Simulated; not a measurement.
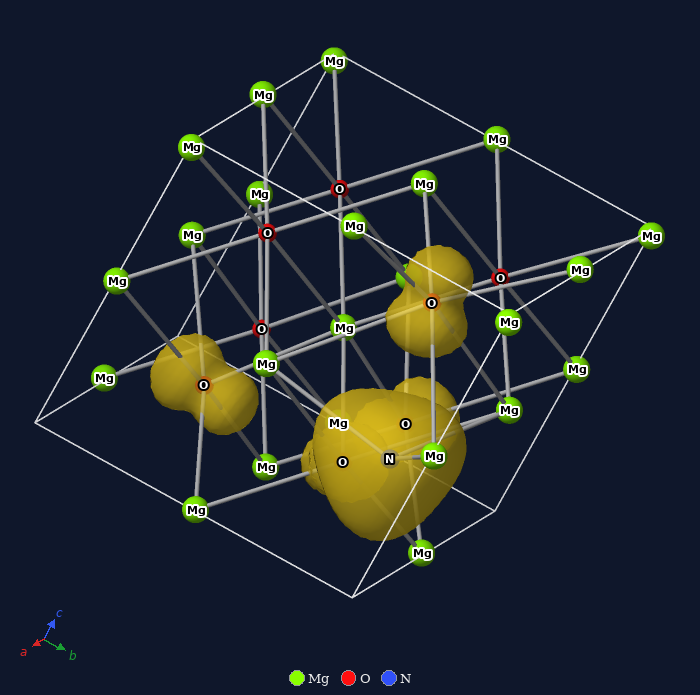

The picture shows: Mg$_{8}$NO$_{8}$ (cell with a defect). Isosurface of the magnetisation density (up minus down) at +0.1 e/Å³ (yellow), seen at an oblique angle. Sticks mark near contacts.

PAW files of the earlier set (soft_1); spin-polarised.

Computed with DFT LDA, scalar-relativistic, plane waves, PAW.

Core electrons are frozen (PAW), and the valence fields are smoothed inside the atomic spheres.

```
CELL_PARAMETERS angstrom
0.00000 4.39600 4.39600
4.39600 0.00000 4.39600
4.39600 4.39600 0.00000
ATOMIC_POSITIONS crystal
Mg 0.00722 0.00779 0.97796
O 0.24838 0.24887 0.25455
Mg 0.00718 0.00776 0.50681
O 0.24836 0.24886 0.74803
Mg 0.99366 0.50259 0.00180
O 0.29677 0.73479 0.23416
Mg 0.00704 0.47951 0.50663
O 0.24834 0.75552 0.74799
Mg 0.50217 0.99398 0.00185
O 0.73429 0.29752 0.23404
Mg 0.47858 0.00774 0.50675
O 0.75496 0.24886 0.74801
Mg 0.50211 0.50258 0.00177
O 0.73447 0.73484 0.23419
Mg 0.50210 0.50257 0.49342
O 0.73450 0.73488 0.79627
N 0.87500 0.87588 0.37443
```

Where is the spin, and how is it ordered?

The spin density sits on N: +1.4 μB in one cell of 17 atoms, with smaller moments on other sites: O (up to +0.30 μB): with much of the spin spread outside that site. The cell of the calculation (17 atoms) carries 3.0 μB of net spin moment.

Time and hardware: the LDA relaxation behind this (17 atoms in its input) took 18 s of wall time on 4 threads of AMD EPYC 9B45 (Zen 5), with a peak memory of 0.86 GiB. The command was `dft run input.yaml --threads 4 --pin off --max-ram 10240MiB --backend cpu --events-out ev --progress --plain --runs-dir out`. The host was shared, so the time is rough. The program was a development build.
